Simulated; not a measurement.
## SiO2: 8 runs along one coordinate

System: SiO2 (C2, 6 atoms in the cell).
Method: DFT LDA, scalar-relativistic, plane waves, PAW, no spin polarisation.

The 8 runs differ only in the geometry, by a shift of atoms along one path in a fixed cell. The shift s is measured from run 5: O3 moves along the Cartesian direction (0.00, 1.00, 0.00). The structure derives from an entry of the Crystallography Open Database.

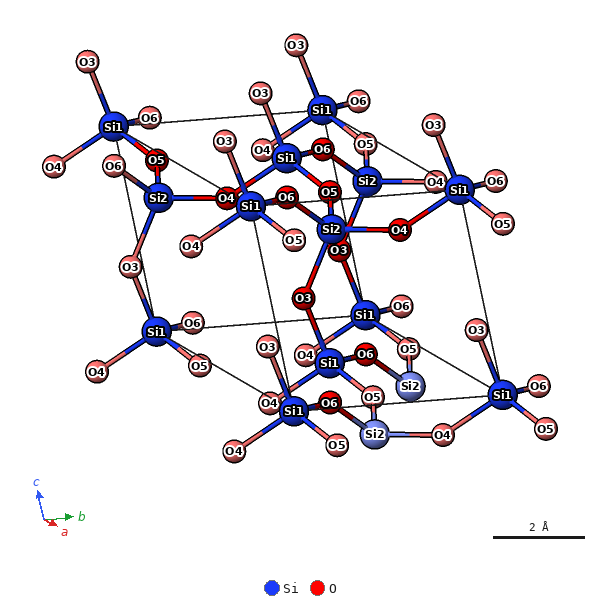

Figure 1. The structure of run 5 (ball-and-stick view of the cell 2 times as large as that of the calculation, set on its symmetry axes, seen slightly off an axis; neighbours outside the cell are drawn fainter; atoms are numbered from 1 in the order of the input). An atom can appear more than once, as a periodic image.

## Input of run 5
```yaml
crystal:
  lattice:
    - [-2.4624994597, 2.4624994597, 3.6436694316]
    - [2.4624994597, -2.4624994597, 3.6436694316]
    - [2.4624994597, 2.4624994597, -3.6436694316]
  atoms:
    - { symbol: Si, position: [0.0, 0.0, 0.0] }
    - { symbol: Si, position: [0.75, 0.25, 0.5] }
    - { symbol: O, position: [1.0047338563, 0.625, 0.8797338563] }
    - { symbol: O, position: [0.375, 0.2242769968, 0.3492769968] }
    - { symbol: O, position: [0.7757230032, 0.125, 0.1507230032] }
    - { symbol: O, position: [0.875, 0.0257230032, 0.6507230032] }
basis:
  ecutwfc: 420
kpoints:
  mp_grid: { grid: [8, 8, 8] }
hamiltonian:
  xc: lda
scf:
  occupations: { method: gaussian, width: 0.05 }
output:
  forces: true
  stress: true
  eigenvalues: true
```

Command:
```bash
dft run input.yaml --threads 1 --pin off --max-ram 2560MiB --backend cpu --events-out ev --progress --plain --runs-dir out
```

Lattice vectors (Å) and fractional positions of run 5:
```
  -2.462499    2.462499    3.643669
   2.462499   -2.462499    3.643669
   2.462499    2.462499   -3.643669
Si  0.000000  0.000000  0.000000
Si  0.750000  0.250000  0.500000
O   1.004734  0.625000  0.879734
O   0.375000  0.224277  0.349277
O   0.775723  0.125000  0.150723
O   0.875000  0.025723  0.650723
```

Run 6 differs from it as follows:
```diff
-    - { symbol: O, position: [1.0047338563, 0.625, 0.8797338563] }
+    - { symbol: O, position: [1.019962286, 0.625, 0.894962286] }
```

## Results, with one run withheld

| run | shift s of O3 (Å) | free energy per atom, from the lowest run given (meV) | pressure (GPa) | gap on the mesh (eV) | force along the path (eV/Å) |
| --- | --- | --- | --- | --- | --- |
| 1 | −0.6000 | 117.65 | 7.84 | 5.34 | 2.664 |
| 2 | −0.4500 | 56.65 | 5.79 | 5.60 | 2.170 |
| 3 | −0.3000 | 12.31 | 3.06 | 5.73 | 1.304 |
| 4 | −0.0750 | 0.00 | −1.53 | 5.72 | −0.789 |
| 5 | 0.0000 | 15.11 | −3.00 | 5.63 | −1.636 |
| 6 | 0.0750 | ? | ? | ? | ? |
| 7 | 0.1500 | 77.97 | −5.65 | 5.31 | −3.393 |
| 8 | 0.2250 | 125.74 | −6.78 | 5.07 | −4.243 |

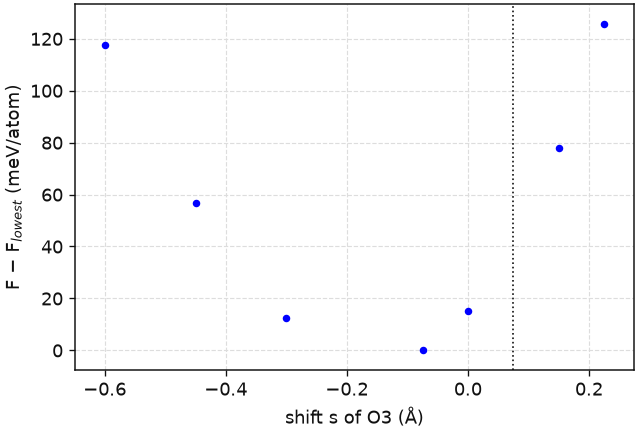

Figure 2. Free energy per atom of the runs given; the dotted line marks run 6.

What should run 6 give?

A cubic polynomial in the coordinate, fitted to the 7 runs given, misses them by at most 1.16 meV per atom. With x = s + 0.1500, it reads F = −3.7365 − 1.3813 x + 778.84 x² + 402.31 x³ (meV per atom). At run 6 it gives 39.96 meV per atom, and the run itself gives 41.03. The slope of the fit gives a force −dF/ds of −2.461 eV/Å along the path (summed over the atoms that move), and the printed forces give −2.514 eV/Å. The fit has its minimum at s = −0.1491 Å. The gap on the mesh lies between 5.07 eV (run 8) and 5.73 eV (run 3); run 6 has 5.50 eV. These are gaps of this functional on this mesh, which can miss the band edges; they aren't the measured gap.

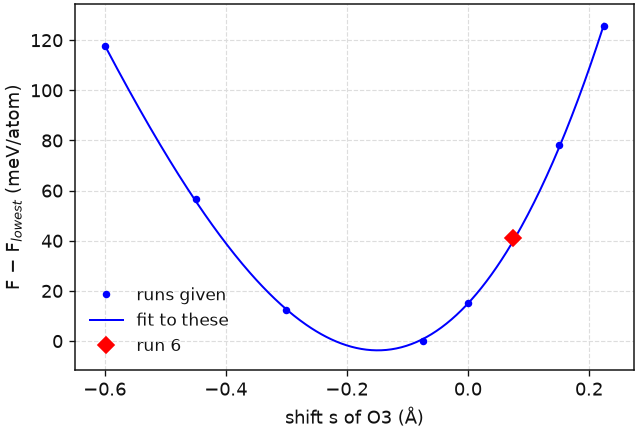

Figure 3. The fit and the withheld run.

## Output, shortened to warnings, some set-up lines, iterations and results (run 6)
```
Basis set: ecut = 420 eV, 1737 PW (Γ)
Symmetry: 2 space group operations
k-points: 150 of 512 (time reversal used)
Initial density: superposition of atomic densities (neutral atoms: chi_scale 0, normalization atom), corrected by the library's trained network
[...]
SCF iter   1: F=—  HF=-3445.129691 eV  |F-HF|=—  |Δ(HF+E_count)|=         —  Δρ=1.18e-2  dr2=1.10e-1  ethr=1.77e-3  ⟨swp⟩=6.8  Hψ=19573  notcnv=0  defer=9
SCF iter   2: F=—  HF=-3445.103657 eV  |F-HF|=—  |Δ(HF+E_count)|=   2.60e-2  Δρ=5.91e-3  dr2=1.53e-2  ethr=3.44e-4  ⟨swp⟩=2.0  Hψ=6891  notcnv=0  defer=251
SCF iter   3: F=—  HF=-3445.098569 eV  |F-HF|=—  |Δ(HF+E_count)|=   5.09e-3  Δρ=1.42e-3  dr2=7.01e-4  ethr=4.77e-5  ⟨swp⟩=2.0  Hψ=5496  notcnv=0  defer=101
SCF iter   4: F=—  HF=-3445.098423 eV  |F-HF|=—  |Δ(HF+E_count)|=   1.46e-4  Δρ=7.45e-4  dr2=4.12e-4  ethr=2.19e-6  ⟨swp⟩=2.4  Hψ=5079  notcnv=0  defer=101
SCF iter   5: F=—  HF=-3445.098312 eV  |F-HF|=—  |Δ(HF+E_count)|=   1.10e-4  Δρ=5.62e-5  dr2=1.52e-6  ethr=1.29e-6  ⟨swp⟩=2.0  Hψ=4474  notcnv=0  defer=101
SCF iter   6: F=—  HF=-3445.098314 eV  |F-HF|=—  |Δ(HF+E_count)|=   1.57e-6  Δρ=1.79e-5  dr2=8.36e-8  ethr=3.13e-10  ⟨swp⟩=10.1  Hψ=17002  notcnv=0
SCF iter   7: F=-3445.098314 eV  HF=-3445.098314 eV  |F-HF|=1.35e-8  |Δ(HF+E_count)|=   5.26e-8  Δρ=5.69e-6  dr2=1.91e-8  ethr=2.61e-10  ⟨swp⟩=2.9  Hψ=12535  notcnv=0
SCF 1 converged in 7 iterations: F = -3445.098314 eV  dr2 = 1.91e-8
SCF converged after 7 iterations
Free energy (F): -3445.098314 eV
Harris-Foulkes:  -3445.098314 eV  (|F-HF|=1.35e-8)
Internal energy: -3445.098314 eV  (E = F + TS)
E sigma→0 (E₀):  -3445.098314 eV
Fermi energy:    3.360223 eV
--- Per-component energies (eV) ---
  E_band       = -191.456114
  E_kinetic    = 797.409773
  E_local      = -2277.850939  (includes V_loc(G=0)·N_el)
  E_nonlocal   = 250.098852
  E_hartree    = 832.852924
  E_xc         = -400.586616
  E_vxc        = -468.700662  (∫ρ·V_xc dr)
  E_paw        = -1565.275293  (= ΣΔE_a)
  E_vpaw       = -158.129107  (= ΣTr[D̂ρ^β])
  E_aug_tail   = 0.010510  (compensation charges beyond the density's cutoff)
  E_ewald      = -1082.313873
  E_core_change = 0.556347  (= ΣΔE_core)
  E_smearing   = -0.000000  (= −TS)
  E_closure    = -0.000000  (closes the sum)
  Σ components = -3445.098314   (vs F -3445.098314, Δ=0.00e0)
--- Forces (eV/Å), atoms counted from 1 ---
  atom   1  Si    -1.15220734     0.97452635    -0.66765736
  atom   2  Si     1.15220734     0.97452635     0.66765736
  atom   3  O      0.00000000    -2.51444414     0.00000000
  atom   4  O      0.33457828     0.31231406     0.58945327
  atom   5  O      0.00000000    -0.05925887     0.00000000
  atom   6  O     -0.33457828     0.31231406    -0.58945327
  max |Σ_I F_I| component: 2.22e-5 eV/Å
--- Stress (GPa, compression-positive) ---
       -5.588520       0.000000      -3.291947
        0.000000      -4.194255       0.000000
       -3.291946       0.000000      -3.370860
  P = ⅓ Tr σ = -4.3845 GPa (-43.845 kbar)
```

Cost: 8 timed runs behind this (LDA single point; inputs of 6 atoms) took 12 to 15 s of wall time each (median 14 s), on one thread of Intel Xeon 6975P-C (Granite Rapids). The hosts were shared, and the program was a development build.
